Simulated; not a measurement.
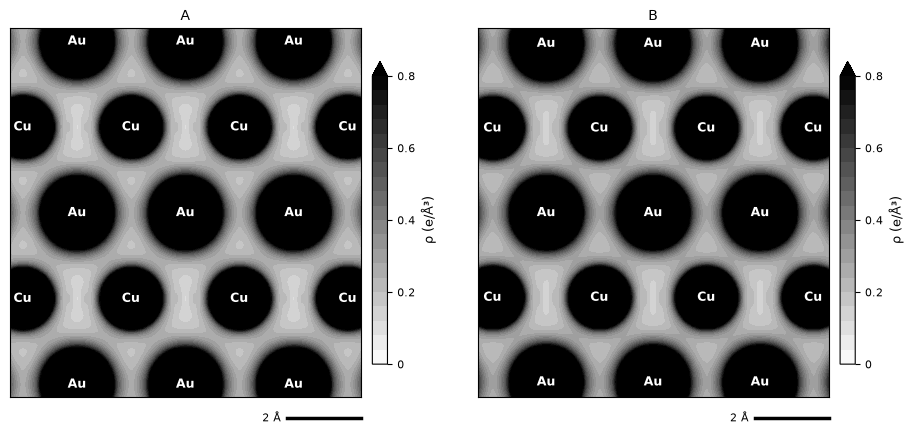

CuAu. The valence pseudo-density of two cells that differ in size, on the (11̄0) plane of each (indices in the axes of the calculation cell), at one length scale and on one colour scale; one has 15.4 and the other 16.0 Å³ an atom.

Space group R-3m; a cell that goes back to a database of computed crystals (as listed there, or changed since), not necessarily the ambient phase.

All numbers below come from an electronic-structure code, Kohn-Sham DFT of a periodic cell, LDA, built-in PAW.

In a PAW calculation such maps are meaningful between the atoms, not at the nuclei.

The larger cell:

```cif
data_structure
_symmetry_space_group_name_H-M 'P 1'
_symmetry_Int_Tables_number 1
_cell_length_a 2.9241
_cell_length_b 4.6309
_cell_length_c 2.9241
_cell_angle_alpha 108.404
_cell_angle_beta 60.000
_cell_angle_gamma 108.404
_cell_volume 31.93
loop_
_atom_site_label
_atom_site_type_symbol
_atom_site_fract_x
_atom_site_fract_y
_atom_site_fract_z
_atom_site_occupancy
Au1 Au 0.00000 0.00000 0.00000 1
Cu1 Cu 0.50000 0.50000 0.50000 1
```

The smaller cell: a = 2.886 Å, b = 4.571 Å, c = 2.886 Å, α = 108.40°, β = 60.00°, γ = 108.40°.

Question: Which is the denser cell? Describe the effect of the change.

Answer: Panel B is the smaller cell, by 4 % in volume. From the larger cell to the smaller, the shortest Cu–Cu contact goes from 2.92 to 2.89 Å, and the density at its midpoint from 0.11 to 0.13 e/Å³; Au–Au goes from 2.92 to 2.89 Å, and the density at its midpoint from 0.26 to 0.28 e/Å³; Cu–Au goes from 2.74 to 2.70 Å, and the density at its midpoint from 0.28 to 0.3 e/Å³; the pressure goes from −17 to −13 GPa.

Of two timed runs behind this (LDA single point; inputs of 2 atoms), the shorter needed 6.5 s of wall time and the longer 7.2 s, on one thread of Intel Xeon at 2.3 GHz. Launch command: `dft run input.yaml --threads 1 --pin off --max-ram 3584MiB --backend cpu --events-out ev --progress --plain --runs-dir out`. The hosts were shared, so the times are rough. The program was a development build.
